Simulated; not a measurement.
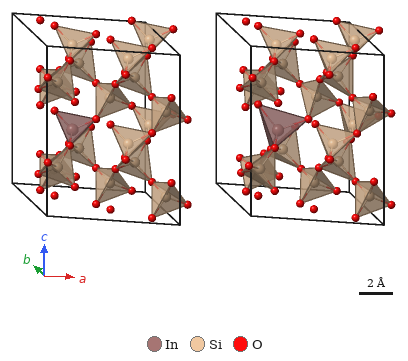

Two geometries of a defect cell of composition InSi$_{17}$O$_{36}$ (cell charge −1), drawn at one scale. One is the start of a relaxation, the other its converged end. A polyhedral model of the cell of the calculation (origin shifted), seen slightly off an axis.

The calculation used DFT, PBE, plane-wave PAW, default files, scalar-relativistic. (plane-wave cutoff 420 eV; k-point mesh 3 × 3 × 2; occupations fermi dirac; smearing width 0.01 eV; no spin polarisation; atoms relaxed in a fixed cell; force threshold 0.03 eV/Å; at most 40 steps)

Which one is relaxed?

Answer. The right one is the relaxed one. The largest moves, 0.51 Å, are those of O atoms. Largest moves by element: O 0.51 Å, Si 0.20 Å, In 0.14 Å. The cell doesn't change. Among the contacts that change: In–O 1.611 → 2.005 Å, O–Si 1.611 → 1.652 Å, O–Si 1.611 → 1.588 Å, O–Si 1.611 → 1.631 Å. Among the angles between lasting bonds that change: In–O–Si 143.8° → 126.3°, Si–O–Si 143.8° → 129.2°, Si–O–Si 143.8° → 134.3°. After 6 geometry steps the energy has fallen by 13.563 eV per cell of the calculation. Largest force component: 17 eV/Å at the start, 0.013 eV/Å at the end.

Limits of the set-up: the cell is charged, on a uniform background, and energies carry no finite-size correction.

Time and hardware: the run behind this (54 atoms in its input) needed 15 min on one thread of Arm Neoverse V2, with a peak memory of 1.8 GiB. The command was `dft run input.yaml --threads 1 --pin off --max-ram 3072MiB --backend cpu --events-out ev --progress --plain --runs-dir out`. The host was shared, so the time is rough. The program was a development build.
